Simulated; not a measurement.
# CO₂: what the fields show

The calculation's input:

```
crystal:
  lattice:
    - [5.7362206175, 0.0, 0.0]
    - [0.0, 5.7362206175, 0.0]
    - [0.0, 0.0, 5.7362206175]
  atoms:
    - { symbol: C, position: [0.0, 0.0, 0.0] }
    - { symbol: C, position: [0.5, 0.0, 0.5] }
    - { symbol: C, position: [0.5, 0.5, 0.0] }
    - { symbol: C, position: [0.0, 0.5, 0.5] }
    - { symbol: O, position: [0.1174085686, 0.1174085686, 0.1174085686] }
    - { symbol: O, position: [0.3825914314, 0.8825914314, 0.6174085686] }
    - { symbol: O, position: [0.6174085686, 0.3825914314, 0.8825914314] }
    - { symbol: O, position: [0.8825914314, 0.6174085686, 0.3825914314] }
    - { symbol: O, position: [0.8825914314, 0.8825914314, 0.8825914314] }
    - { symbol: O, position: [0.6174085686, 0.1174085686, 0.3825914314] }
    - { symbol: O, position: [0.3825914314, 0.6174085686, 0.1174085686] }
    - { symbol: O, position: [0.1174085686, 0.3825914314, 0.6174085686] }
basis:
  ecutwfc: 520.0
kpoints:
  mp_grid: { grid: [4, 4, 4] }
hamiltonian:
  xc: pbesol
scf:
  occupations: { method: gaussian, width: 0.02 }
output:
  forces: true
  stress: true
  eigenvalues: true
  write_density: true
  write_potential: true
  elf: true
  volumetric_format: npy
relax:
  adjacent_minimum: "off"
  f_tol: 0.005
  max_steps: 80
  cell: { stress_tol: 0.05 }
```

Launched as:

```sh
dft run input.yaml --threads 2 --pin off --max-ram 4096MiB --backend cpu --events-out ev --progress --plain --runs-dir out
```

Below, planes, directions and counts refer to the conventional cell (a = 5.80 Å, b = 5.80 Å, c = 5.80 Å, α = 90.00°, β = 90.00°, γ = 90.00°).

The fields are those of the relaxed geometry.

Space group Pa-3.

All numbers below come from DFT PBEsol, scalar-relativistic, plane waves, PAW.

The density is the valence pseudo-density of a PAW calculation; it isn't the true density close to the nuclei.

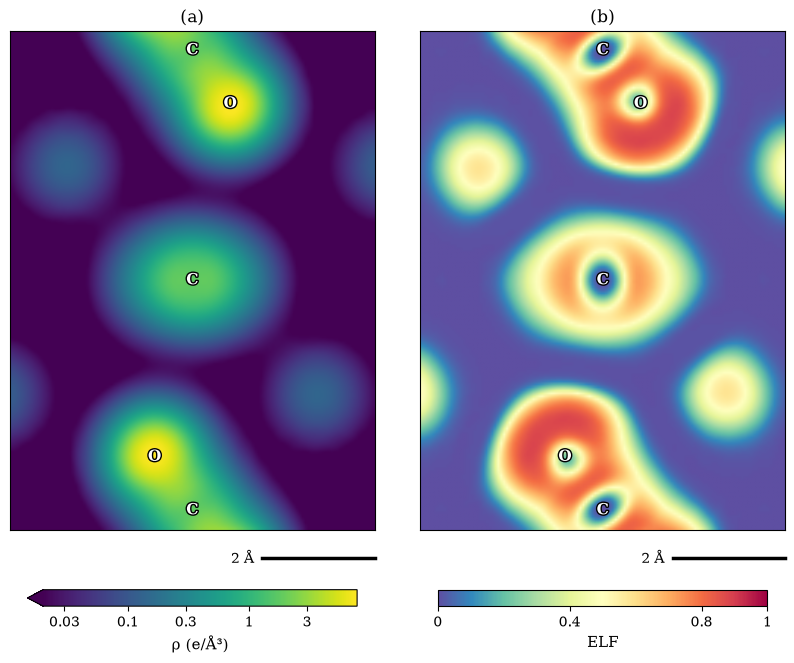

Figure 1. (a) valence pseudo-density; (b) electron localisation function on the (011) plane of the conventional cell.

Interpret the plot.

Atoms in the plane: C and O.
C–O (1.17 Å): the density is about 3.6 e/Å³ at the midpoint; the ELF peaks at about 0.80 between the atoms (inside overlapping PAW spheres, so only a guide); a short, multiple covalent bond.
Between the atoms the lowest density in this plane is 0.002 e/Å³.
The ELF also peaks beside O, away from the bonds: lone-pair regions.

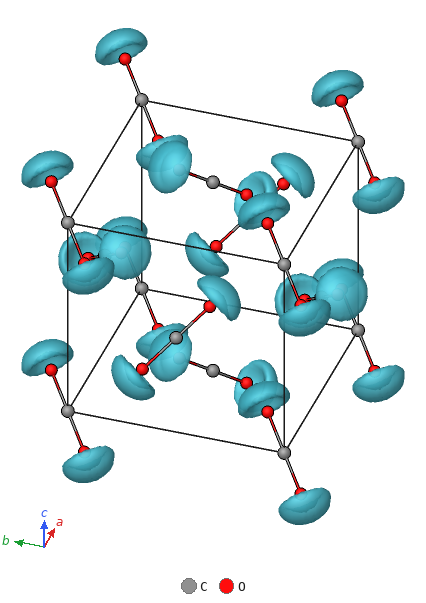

Figure 2. Isosurface of the ELF at 0.85 (cyan), seen at an oblique angle. Only the valence region is drawn (cores and ρ < 0.01 e/Å³ removed). Sticks mark near contacts.

What do the ELF domains correspond to?

The surface consists of eight lobes on O, pointing away from the bonds (lone pairs, which may merge into one lobe), counted in one cell of 12 atoms. Regions shared between cells count once.

Does the calculation give a band gap?

It is gapped, with a Kohn–Sham gap of 6.7 eV on the k-point mesh, an upper bound to the gap of this method.

Timing: the PBEsol cell relaxation behind this (12 atoms in its input) needed 49 s (wall time) on 2 threads of Arm Neoverse N1, with a peak memory of 0.64 GiB. The host was shared, so the time is rough. The program was a development build.
